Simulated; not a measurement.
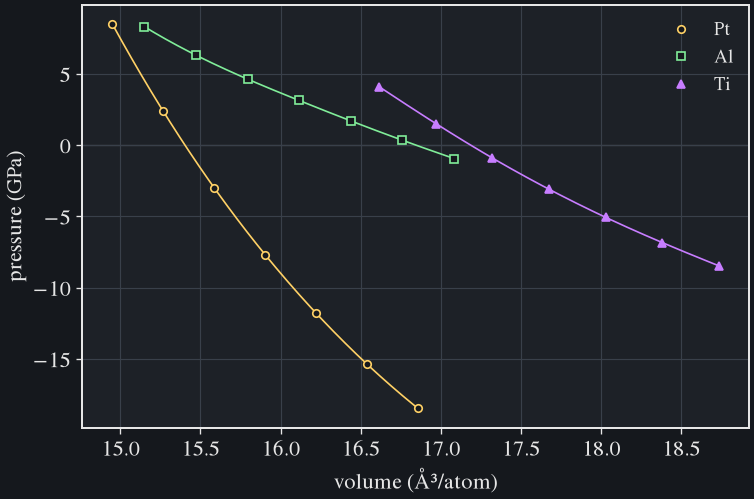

Plotted: pressure against volume, with one curve for each element, for Al, Pt and Ti (all in space group Im-3m (No. 229)).

How it was computed, with an electronic-structure code: plane-wave DFT, no spin polarisation; energies at scaled volumes of the given cell, shape and fractions fixed, counted from the fit's minimum, third-order Birch-Murnaghan fit. Level: HSE06.

- k mesh: 8×8×8
- occupations: Fermi–Dirac
- smearing width: 0.05 eV
- potentials: built-in PAW
- wave cutoff: 420 eV
- density cutoff: 1680 eV

Q: Order the curves by fitted equilibrium volume, smallest first.

A: Pt 15.403, Al 16.848, Ti 17.186 Å³/atom.

Q: Order the curves by fitted bulk modulus, smallest first.

A: Al 65.3, Ti 115.8, Pt 262.2 GPa.

Q: For Pt: how does the pressure vary with volume?

A: It falls from 8.49 GPa at volume 14.95 Å³/atom to −18.47 GPa at 16.86 Å³/atom, and changes sign near 15.41 Å³/atom.

Keep in mind: coarse k mesh; spin-orbit coupling left out, heavy elements (Pt).

Time and hardware: 3 timed runs behind this (HSE06 equation of state) took 95 s to 3 min of wall time each, on 2 threads of AMD EPYC 7R13 (Zen 3). The hosts were shared, so the times are rough. The program was a development build.
